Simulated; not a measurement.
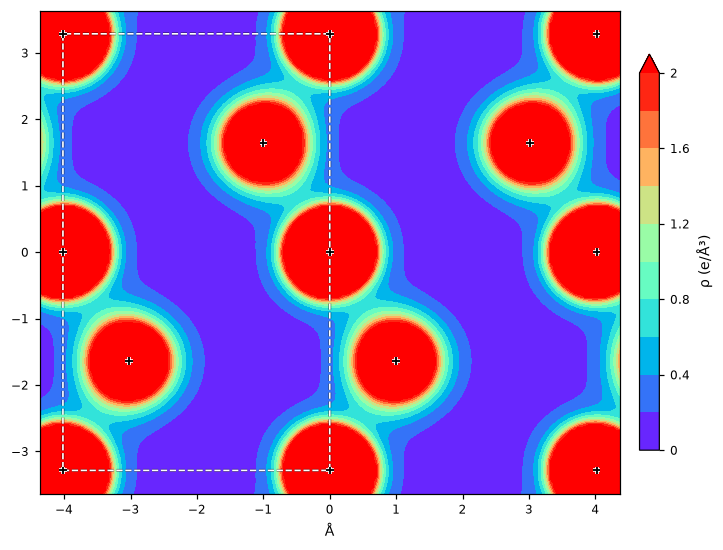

The valence charge density (pseudo) on a plane through atoms (crosses mark nuclei in the plane).

Theory: Kohn-Sham DFT of a periodic cell, r2SCAN, built-in PAW.

Candidates:
A. CuO, a = 4.07 Å, b = 4.02 Å, c = 5.14 Å, α = 90.00°, β = 90.27°, γ = 90.00°. Space group C2/c; a cell that goes back to a database of computed crystals (as listed there, or changed since), not necessarily the ambient phase; computed pressure about 3 GPa in this cell.
B. WS, a = 3.01 Å, b = 3.01 Å, c = 3.01 Å, α = 90.00°, β = 90.00°, γ = 90.00°. Space group Pm-3m; a generated structure, not necessarily the stable one; computed pressure about −3 GPa in this cell.

Question: Which system is this?

Answer: Candidate A: CuO on the (101) plane of the conventional cell, which holds Cu and O. Cu–O (1.92 Å): ρ at the midpoint is about 0.69 e/Å³.

Of two timed runs behind this (inputs of 2 to 4 atoms), the shorter needed 1.5 s of wall time and the longer 17 s, on 2 threads of Arm Neoverse V1 or Arm Neoverse V2. Of these: r2SCAN single point, 17 s. The hosts were shared, and the program was a development build.
